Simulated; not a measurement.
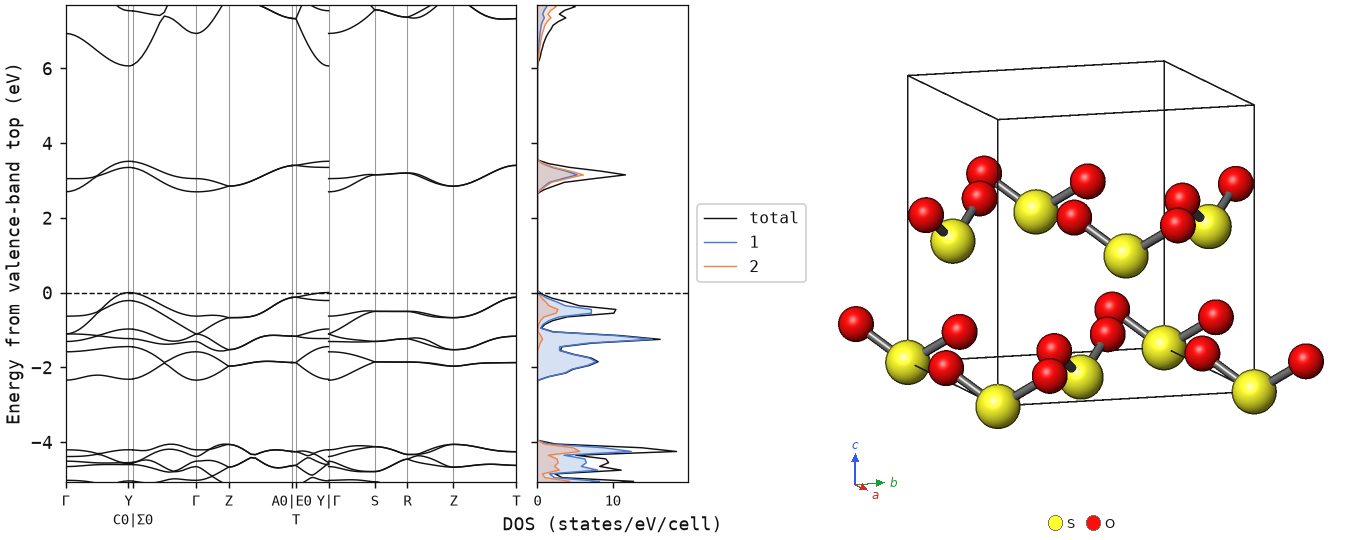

Band structure and density of states, beside the structure. Energies are counted from the top of the valence band. The partial curves are projected on Löwdin-orthogonalised atomic shells.

The material is SO2, space group Aea2, 6 atoms in the cell; a = 6.07 Å, b = 4.32 Å, c = 4.32 Å, α = 85.99°, β = 90.00°, γ = 90.00°.

Computed with an electronic-structure code: DFT PBEsol, scalar-relativistic, plane waves, PAW, no spin polarisation, 4×6×6 k mesh, 420 eV cutoff.

Assign each number in the legend. The candidates: O, S.

Answer. 1 is O; 2 is S.

Is there a gap? Give its size, its kind and where the band edges lie.

Answer. The bands leave a gap. The gap along this path is 2.69 eV and indirect, from the valence-band top at Y to the conduction-band bottom at Γ; the smallest direct gap is 3.29 eV, between Σ0 and Γ.

Timing: the PBEsol single point behind this (6 atoms in its input) took 2.5 min (wall time) on one thread of Arm Neoverse V1, with a peak memory of 0.54 GiB. The host was shared, so the time is rough. The program was a development build.
